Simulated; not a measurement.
# What a change does: single-point calculation on Mg2Sn

System: Mg2Sn (Fm-3m, 3 atoms in the cell).
Method of the first run: DFT PBE, scalar-relativistic, plane waves, PAW, no spin polarisation.

The structure derives from an entry of the Crystallography Open Database. Text and figures count atoms from 1; the logs count them from 0 in places.

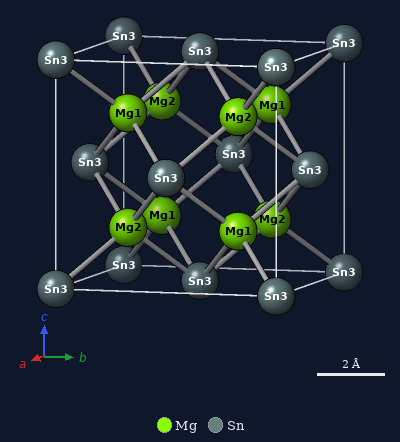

The structure as given in the input (ball-and-stick view of the cell 4 times as large as that of the calculation, set on its symmetry axes, seen slightly off an axis; atoms are numbered from 1 in the order of the input). Near neighbours in the crystal (not all of them lie inside the picture): Mg has 4 Sn at 3.01 Å; Sn has 8 Mg at 3.01 Å.

## Input, the first run
```yaml
crystal:
  lattice:
    - [0.0, 3.474227385, 3.474227385]
    - [3.474227385, 0.0, 3.474227385]
    - [3.474227385, 3.474227385, 0.0]
  atoms:
    - { symbol: Mg, position: [0.25, 0.25, 0.25] }
    - { symbol: Mg, position: [0.75, 0.75, 0.75] }
    - { symbol: Sn, position: [0.0, 0.0, 0.0] }
basis:
  ecutwfc: 420
kpoints:
  mp_grid: { grid: [12, 12, 12] }
hamiltonian:
  xc: pbe
scf:
  occupations: { method: gaussian, width: 0.1 }
output:
  forces: true
  stress: true
  eigenvalues: true
```

Command:
```bash
dft run input.yaml --threads 1 --pin off --max-ram 1331MiB --backend cpu --events-out ev --progress --plain --runs-dir out
```

Hardware: 1 thread of an x86-64 CPU, shared host.

## Output, shortened to warnings, some set-up lines, iterations and results (the first run)
```
Basis set: ecut = 420 eV, 1639 PW (Γ), exchange–correlation on 72×72×72 points (8 copies of the dense FFT grid, shifted against one another)
Symmetry: 48 space group operations
k-points: 72 of 1728
Initial density: superposition of atomic densities (neutral atoms: chi_scale 0, normalization atom), corrected by the library's trained network
[...]
SCF iter   1: F=—  HF=-9872.365207 eV  |F-HF|=—  |Δ(HF+E_count)|=         —  Δρ=2.56e-3  dr2=1.36e-2  ethr=1.77e-3  ⟨swp⟩=6.1  Hψ=7362  notcnv=0
SCF iter   2: F=—  HF=-9872.363117 eV  |F-HF|=—  |Δ(HF+E_count)|=   2.09e-3  Δρ=1.84e-3  dr2=7.32e-3  ethr=4.00e-5  ⟨swp⟩=1.6  Hψ=2317  notcnv=0
SCF iter   3: F=—  HF=-9872.361384 eV  |F-HF|=—  |Δ(HF+E_count)|=   1.73e-3  Δρ=5.20e-4  dr2=2.75e-4  ethr=2.15e-5  ⟨swp⟩=2.0  Hψ=1799  notcnv=0
SCF iter   4: F=—  HF=-9872.361349 eV  |F-HF|=—  |Δ(HF+E_count)|=   3.54e-5  Δρ=2.76e-4  dr2=1.20e-4  ethr=8.10e-7  ⟨swp⟩=2.0  Hψ=1891  notcnv=0
SCF iter   5: F=—  HF=-9872.361457 eV  |F-HF|=—  |Δ(HF+E_count)|=   1.08e-4  Δρ=1.33e-4  dr2=2.73e-5  ethr=3.53e-7  ⟨swp⟩=2.0  Hψ=2159  notcnv=0
SCF iter   6: F=—  HF=-9872.361487 eV  |F-HF|=—  |Δ(HF+E_count)|=   2.99e-5  Δρ=3.81e-5  dr2=1.69e-6  ethr=8.02e-8  ⟨swp⟩=3.0  Hψ=2740  notcnv=0
SCF iter   7: F=—  HF=-9872.361489 eV  |F-HF|=—  |Δ(HF+E_count)|=   2.35e-6  Δρ=1.75e-5  dr2=2.48e-7  ethr=4.98e-9  ⟨swp⟩=2.0  Hψ=2738  notcnv=0
SCF iter   8: F=-9872.361489 eV  HF=-9872.361489 eV  |F-HF|=4.31e-9  |Δ(HF+E_count)|=   8.24e-8  Δρ=3.48e-6  dr2=1.34e-8  ethr=2.94e-10  ⟨swp⟩=6.3  Hψ=6585  notcnv=0
SCF 1 converged in 8 iterations: F = -9872.361489 eV  dr2 = 1.34e-8
SCF converged after 8 iterations
Free energy (F): -9872.361489 eV
Harris-Foulkes:  -9872.361489 eV  (|F-HF|=4.31e-9)
Internal energy: -9872.359569 eV  (E = F + TS)
E sigma→0 (E₀):  -9872.360529 eV
Entropy (-TS):   -0.001920 eV (-0.640 meV/atom)
Fermi energy:    6.189753 eV
--- Per-component energies (eV) ---
  E_band       = -853.864445
  E_kinetic    = 336.804277
  E_local      = -4501.898157  (includes V_loc(G=0)·N_el)
  E_nonlocal   = 159.021913
  E_hartree    = 1868.736293
  E_xc         = -438.586948
  E_vxc        = -168.580904  (∫ρ·V_xc dr)
  E_paw        = -4723.988757  (= ΣΔE_a)
  E_vpaw       = -416.690014  (= ΣTr[D̂ρ^β])
  E_aug_tail   = -0.000007  (compensation charges beyond the density's cutoff)
  E_ewald      = -2572.448184
  E_smearing   = -0.001920  (= −TS)
  E_closure    = -0.000000  (closes the sum)
  Σ components = -9872.361489   (vs F -9872.361489, Δ=0.00e0)
--- Forces (eV/Å), atoms counted from 1 ---
  atom   1  Mg     0.00000000    -0.00000000    -0.00000000
  atom   2  Mg     0.00000000     0.00000000    -0.00000000
  atom   3  Sn    -0.00000000    -0.00000000     0.00000000
  max |Σ_I F_I| component: 5.55e-17 eV/Å
--- Stress (GPa, compression-positive) ---
       -2.061312      -0.000000      -0.000000
       -0.000000      -2.061312      -0.000000
        0.000000      -0.000000      -2.061312
  P = ⅓ Tr σ = -2.0613 GPa (-20.613 kbar)
```

The input of the second run differs as follows (lines with − go, lines with + come):
```diff
-    - [0.0, 3.474227385, 3.474227385]
-    - [3.474227385, 0.0, 3.474227385]
-    - [3.474227385, 3.474227385, 0.0]
+    - [0.0, 3.29102469, 3.29102469]
+    - [3.29102469, 0.0, 3.29102469]
+    - [3.29102469, 3.29102469, 0.0]
-  xc: pbe
+  xc: lda
```

How does the second run compare with the first run?

The total energies belong to different methods, so their difference says nothing on which is more stable or more accurate. The pressure goes from −2.06 to 1.86 GPa. The volume per atom goes from 27.96 to 23.76 Å³. The functional changes from PBE to LDA. The SCF takes 7 iterations against 8. The plane waves at Γ go from 1639 to 1411.

## Output, shortened to warnings, some set-up lines, iterations and results (the second run)
```
Basis set: ecut = 420 eV, 1411 PW (Γ)
Symmetry: 48 space group operations
k-points: 72 of 1728
Initial density: superposition of atomic densities (neutral atoms: chi_scale 0, normalization atom), corrected by the library's trained network
[...]
SCF iter   1: F=—  HF=-9683.450739 eV  |F-HF|=—  |Δ(HF+E_count)|=         —  Δρ=7.85e-3  dr2=2.37e-2  ethr=1.77e-3  ⟨swp⟩=6.1  Hψ=7388  notcnv=0
SCF iter   2: F=—  HF=-9683.440769 eV  |F-HF|=—  |Δ(HF+E_count)|=   9.97e-3  Δρ=3.91e-3  dr2=8.85e-3  ethr=6.96e-5  ⟨swp⟩=2.4  Hψ=3322  notcnv=0
SCF iter   3: F=—  HF=-9683.439072 eV  |F-HF|=—  |Δ(HF+E_count)|=   1.70e-3  Δρ=1.03e-3  dr2=1.44e-3  ethr=2.60e-5  ⟨swp⟩=2.0  Hψ=2650  notcnv=0
SCF iter   4: F=—  HF=-9683.438864 eV  |F-HF|=—  |Δ(HF+E_count)|=   2.08e-4  Δρ=2.66e-4  dr2=1.38e-4  ethr=4.24e-6  ⟨swp⟩=2.0  Hψ=1717  notcnv=0
SCF iter   5: F=—  HF=-9683.438859 eV  |F-HF|=—  |Δ(HF+E_count)|=   4.43e-6  Δρ=1.48e-4  dr2=2.41e-5  ethr=4.05e-7  ⟨swp⟩=2.0  Hψ=2161  notcnv=0
SCF iter   6: F=—  HF=-9683.438859 eV  |F-HF|=—  |Δ(HF+E_count)|=   5.96e-7  Δρ=5.47e-5  dr2=4.81e-6  ethr=7.08e-8  ⟨swp⟩=2.0  Hψ=1884  notcnv=0
SCF iter   7: F=-9683.438859 eV  HF=-9683.438859 eV  |F-HF|=2.20e-8  |Δ(HF+E_count)|=   5.93e-8  Δρ=8.28e-6  dr2=6.20e-8  ethr=2.94e-10  ⟨swp⟩=4.9  Hψ=6862  notcnv=0
SCF 1 converged in 7 iterations: F = -9683.438859 eV  dr2 = 6.20e-8
SCF converged after 7 iterations
Free energy (F): -9683.438859 eV
Harris-Foulkes:  -9683.438859 eV  (|F-HF|=2.20e-8)
Internal energy: -9683.437574 eV  (E = F + TS)
E sigma→0 (E₀):  -9683.438216 eV
Entropy (-TS):   -0.001285 eV (-0.428 meV/atom)
Fermi energy:    7.596900 eV
--- Per-component energies (eV) ---
  E_band       = -803.637766
  E_kinetic    = 343.511714
  E_local      = -4279.300518  (includes V_loc(G=0)·N_el)
  E_nonlocal   = 165.201680
  E_hartree    = 1778.761394
  E_xc         = -437.377850
  E_vxc        = -174.628530  (∫ρ·V_xc dr)
  E_paw        = -4539.310236  (= ΣΔE_a)
  E_vpaw       = -415.960044  (= ΣTr[D̂ρ^β])
  E_aug_tail   = -0.000002  (compensation charges beyond the density's cutoff)
  E_ewald      = -2715.649614
  E_core_change = 0.725857  (= ΣΔE_core)
  E_smearing   = -0.001285  (= −TS)
  E_closure    = 0.000000  (closes the sum)
  Σ components = -9683.438859   (vs F -9683.438859, Δ=0.00e0)
--- Forces (eV/Å), atoms counted from 1 ---
  atom   1  Mg     0.00000000    -0.00000000     0.00000000
  atom   2  Mg     0.00000000    -0.00000000     0.00000000
  atom   3  Sn    -0.00000000    -0.00000000    -0.00000000
  max |Σ_I F_I| component: 6.94e-18 eV/Å
--- Stress (GPa, compression-positive) ---
        1.860454       0.000000       0.000000
        0.000000       1.860454       0.000000
       -0.000000       0.000000       1.860454
  P = ⅓ Tr σ = 1.8605 GPa (18.605 kbar)
```

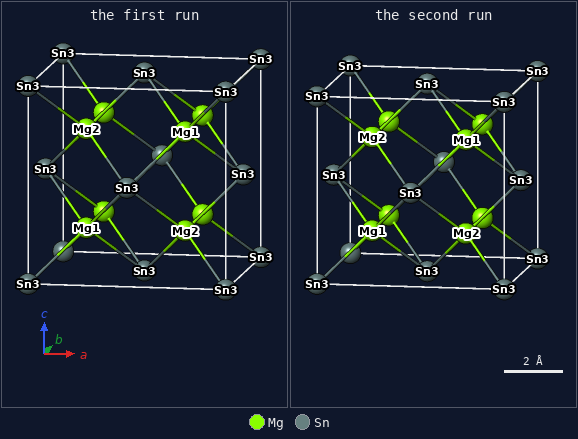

The two input geometries at one scale (ball-and-stick view of the cell 4 times as large as that of the calculation, set on its symmetry axes, seen slightly off an axis). No atom moves by more than 0.005 Å relative to the cell. The volume changes by −15.0 %, with a = b = c 6.948 → 6.582 Å (−5.3 %). Among the contacts that change: Mg1–Sn3 3.009 → 2.850 Å.

## The two runs side by side

| quantity | the first run | the second run |
| --- | --- | --- |
| outcome | converged | converged |
| free energy per atom (eV) | −3290.7872 | −3227.8130 |
| energy per atom, smearing taken to zero (eV) | −3290.7868 | −3227.8127 |
| gap on the mesh (eV) | 0.00 | 0.00 |
| pressure (GPa) | −2.06 | 1.86 |
| volume per atom (Å³) | 27.96 | 23.76 |
| largest force (eV/Å) | 0.000 | 0.000 |
| SCF iterations | 8 | 7 |
| irreducible k-points | 72 | 72 |
| plane waves at Γ | 1639 | 1411 |
| wall time (shared host) | 14 s | 11 s |
